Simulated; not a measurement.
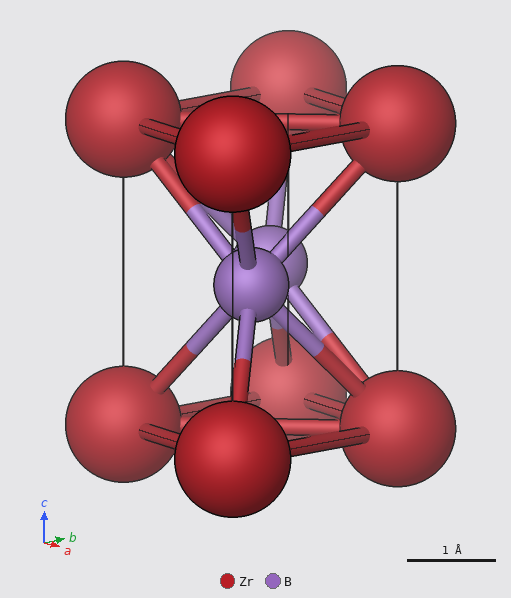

Shown here is a ball-and-stick view of the crystal, taken slightly off an axis. The lines enclose the conventional unit cell; boundary atoms appear with their images.

ZrB$_{2}$, AlB₂ type, space group P6/mmm (No. 191), a = 3.172 Å, b = 3.172 Å, c = 3.541 Å, α = 90.00°, β = 90.00°, γ = 120.00°. Provenance: a structure as deposited in the Crystallography Open Database. Earlier steps of the study may have refined or changed the cell and positions. It was run through an electronic-structure code as a DFT input.

This one geometry was computed with an electronic-structure code (DFT, plane waves, PAW) at three levels of theory: PBE, r2SCAN and LDA.

Question: Which level gives the highest pressure at this volume, and what does that say about its equilibrium volume?

Answer: Highest: PBE (0.0 GPa) and r2SCAN (0.0 GPa), which points to the largest equilibrium volume. Lowest, with the smallest volume: LDA (-9.5 GPa). Levels within 0.5 GPa of each other can't be told apart.

Question: How does the band gap change with the level of theory?

Answer: All levels give a metal.

Question: Collect the results in a table.

Answer:
| level | cutoff (eV) | k-mesh of the run's cell | gap (eV) | pressure (GPa) |
| --- | --- | --- | --- | --- |
| PBE | 420 | 18×18×14 | metal | 0.0 |
| r2SCAN | 500 | 18×18×14 | metal | 0.0 |
| LDA | 420 | 18×18×14 | metal | -9.5 |

Gaps are taken on the k-mesh or band path of each run.

Wall-clock times with 3 atoms in the input: LDA single point, 14 s; PBE single point, 15 s; r2SCAN single point, 22 s. They ran on one thread of AMD EPYC 9R45 (Zen 5). Launch command: `dft run input.yaml --threads 1 --pin off --max-ram 2560MiB --backend cpu --events-out ev --progress --plain --runs-dir out`. Each time covers all that its run computed. The hosts were shared, so the times are rough. The program was a development build.
